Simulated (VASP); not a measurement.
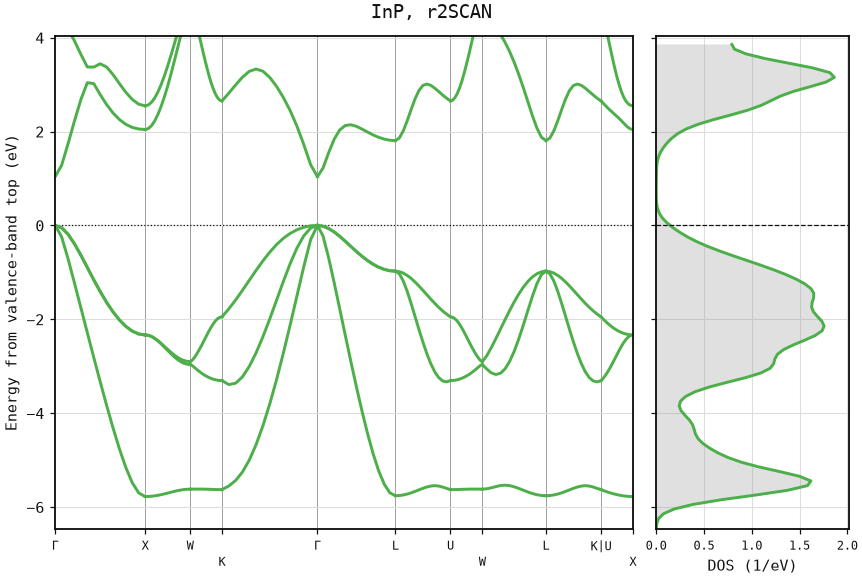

Band structure and density of states. Energies are counted from the top of the valence band. The DOS curve is built from the levels of the k mesh with Gaussians 0.55 eV wide, which also blur the band edges; ripples of that width can come from the mesh.

> What lattice type does the k path imply?

A face-centred cubic lattice: the path Γ–X–W–K–Γ–L–U–W–L–K|U–X runs through the special points of its Brillouin zone.

Calculation on zincblende InP, space group F-43m, 2 atoms in the primitive cell; cubic a = 5.905 Å.

Level of theory: r2SCAN, VASP PAW PBE potentials, release 64 (In_d, P), no spin polarisation, no spin-orbit coupling, 10×10×10 k mesh, 450 eV cutoff; code VASP 6.6.1.

> Metal, semiconductor or insulator, and what is the gap?

The bands leave a gap. The gap along this path is 1.04 eV and direct: both edges lie at Γ.

> How many bands meet at the valence-band top?

Three bands meet at the valence-band top at Γ: it is triply degenerate (spin aside).

> What are the direct gaps at U, K and Γ?

The direct gaps are 4.60 eV at U, 4.60 eV at K and 1.04 eV at Γ.

The PAW data sets were made with another functional. Spin-orbit coupling is left out, which matters for In. LDA, GGA and most meta-GGA functionals understate gaps. The cell was derived from a database entry in an earlier step, so it needn't be the measured one.

The r2SCAN band structure behind this (2 atoms in its input) needed 1.7 min (wall time) on 2 MPI ranks of Intel Xeon Platinum 8488C (Sapphire Rapids). Launch command: `mpirun -np 2 vasp_std > vasp.out`. The host was shared, so the time is rough.
